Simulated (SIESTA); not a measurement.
**A series of single points on BN**

System: BN (R3m, 2 atoms in the cell).
Method: Kohn-Sham DFT of a periodic cell, PBEsol, PseudoDojo 0.4 standard, converted to PSML, no spin polarisation (SIESTA 5.4.2).

The 7 runs differ only in the geometry, by an even scaling of the cell at fixed fractional positions. The structure derives from a Materials Project entry.

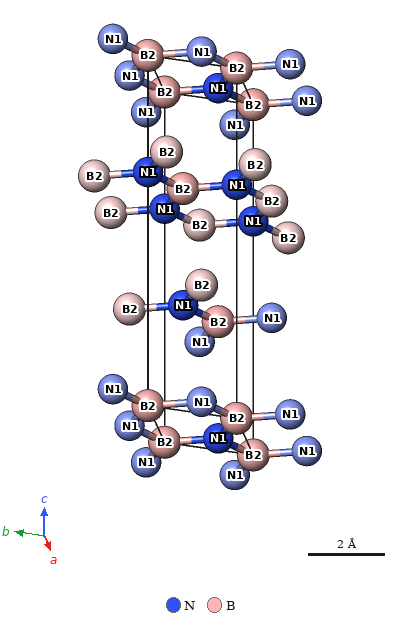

Figure 1. The structure of run 4 (ball-and-stick view of the cell 3 times as large as that of the calculation, set on its symmetry axes, seen at an oblique angle; neighbours outside the cell are drawn fainter; atoms are numbered from 1 in the order of the input). An atom can appear more than once, as a periodic image.

### Input of run 4
```
SystemName                      BN
SystemLabel                     BN
NumberOfSpecies                 2
NumberOfAtoms                   2
%block ChemicalSpeciesLabel
  1   7 N
  2   5 B
%endblock ChemicalSpeciesLabel

LatticeConstant                 1.0 Ang
%block LatticeVectors
     1.2511217832     0.7223354983     3.3729344033
    -1.2511217832     0.7223354983     3.3729344033
     0.0000000000    -1.4446709966     3.3729344033
%endblock LatticeVectors
AtomicCoordinatesFormat         Fractional
%block AtomicCoordinatesAndAtomicSpecies
     0.6672382000     0.6672382000     0.6672382000  1  N
     0.0003288000     0.0003288000     0.0003288000  2  B
%endblock AtomicCoordinatesAndAtomicSpecies

%block kgrid.MonkhorstPack
   12   0   0  0.0
    0  12   0  0.0
    0   0  12  0.0
%endblock kgrid.MonkhorstPack
XC.Functional                   GGA
XC.Authors                      PBEsol
PAO.BasisSize                   DZP
PAO.EnergyShift                 0.003 Ry
Mesh.Cutoff                     800 Ry
OccupationFunction              FD
ElectronicTemperature           0.05 eV
MaxSCFIterations                120
SCF.MustConverge                false
SCF.Mixer.Method                Pulay
SCF.Mixer.Weight                0.25
SCF.Mixer.History               8
SCF.DM.Tolerance                5.0e-05
SCF.H.Tolerance                 1.0e-03 eV
WriteForces                     true
Charge.Mulliken                 end
Charge.Hirshfeld                end
Charge.Voronoi                  end
SaveRho                         true
SaveElectrostaticPotential      true
```

Command:
```bash
siesta BN.fdf > BN.out 2>&1
```

Lattice vectors (Å) and fractional positions of run 4:
```
   1.251122    0.722335    3.372934
  -1.251122    0.722335    3.372934
   0.000000   -1.444671    3.372934
N   0.667238  0.667238  0.667238
B   0.000329  0.000329  0.000329
```

Run 6 has the same physical settings and fractional positions; its lattice vectors (Å) are:
```
   1.267586    0.731841    3.417320
  -1.267586    0.731841    3.417320
   0.000000   -1.463682    3.417320
```

### Results, with one run withheld

| run | volume per atom (Å³) | free energy per atom, from the lowest run given (meV) | pressure (GPa) | gap on the mesh (eV) |
| --- | --- | --- | --- | --- |
| 1 | 8.596 | 50.00 | 22.92 | 4.24 |
| 2 | 8.779 | 27.57 | 16.50 | 4.21 |
| 3 | 8.962 | 12.12 | 10.64 | 4.19 |
| 4 | 9.145 | 3.11 | 5.24 | 4.16 |
| 5 | 9.328 | 0.00 | 0.28 | 4.14 |
| 6 | 9.510 | ? | ? | ? |
| 7 | 9.693 | 9.52 | −8.29 | 4.08 |

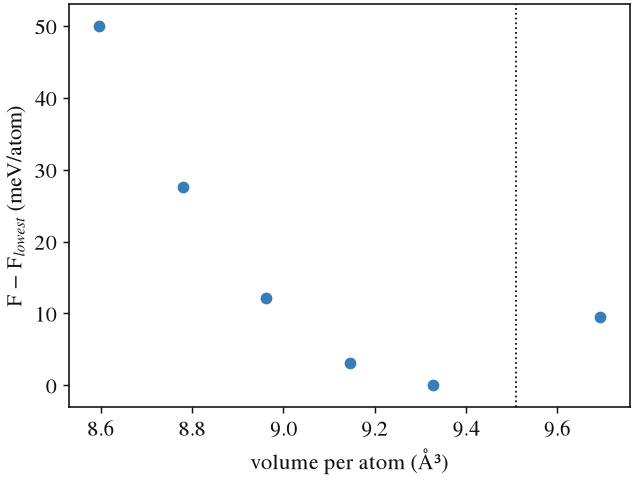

Figure 2. Free energy per atom of the runs given; the dotted line marks run 6.

Estimate the energy of run 6 from the others.

A cubic polynomial in V^(−2/3) (the Birch–Murnaghan form), fitted to the 6 runs given, misses them by at most 0.01 meV per atom. With x = V^(−2/3) − 0.22990 Å⁻², it reads F = 5.983 + 2710.5 x + 3.0429e+05 x² − 4.5476e+05 x³ (meV per atom). At run 6 it gives 2.27 meV per atom, and the run itself gives 2.32. The slope of the fit gives a pressure −dF/dV of −4.23 GPa there, and the run prints −4.24 GPa. The fit has its minimum at 9.339 Å³ per atom, where V d²F/dV² gives 241 GPa. Cell shape and fractional positions are held, so this is the stiffness under even scaling; the relaxed bulk modulus wasn't computed and can be far lower in a crystal of layers, chains or molecules like this one. The gap on the mesh goes, without turning, from 4.24 eV in run 1 to 4.08 eV in run 7; run 6 has 4.11 eV. These are gaps of this functional on this mesh, which can miss the band edges; they aren't the measured gap.

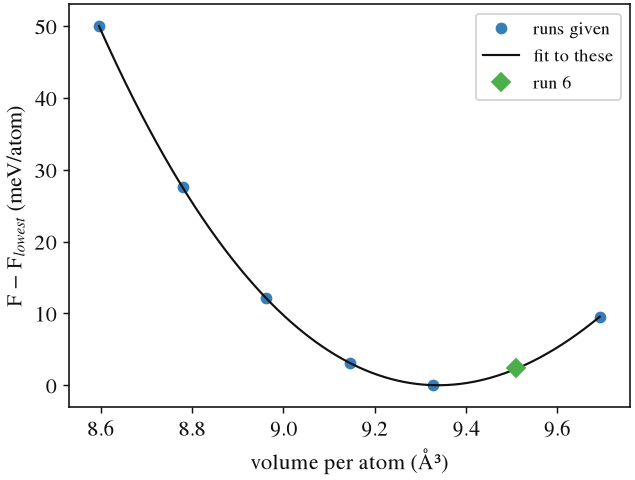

Figure 3. The fit and the withheld run.

### Some lines of the output (run 6)
```
[...]
outcell: Cell volume (Ang**3)        :     19.0209
stepf: Fermi-Dirac step function
siesta: Etot    =      -362.187270
siesta: FreeEng =      -362.187270
        iscf     Eharris(eV)        E_KS(eV)     FreeEng(eV)     dDmax    Ef(eV) dHmax(eV)
siesta: E_KS(eV) =             -363.4211
siesta: E_KS - E_eggbox =      -363.4211
siesta: Etot    =      -363.421073
siesta: FreeEng =      -363.421073
siesta:         Fermi =      -5.267728
siesta: Cell volume =         19.020899 Ang**3
    Orbital volume contribution        =           1.375884 eV
```

Notes: Points of doubt noted for this run: mulliken charges of long orbitals. With a small basis of atomic orbitals these values can differ much from converged plane-wave results.

Run times: 7 timed runs behind this (PBEsol single point; inputs of 2 atoms) needed 1.9 to 2.3 min of wall time each (median 2.2 min), on one thread of Arm Neoverse V1. The hosts were shared, so the times are rough.
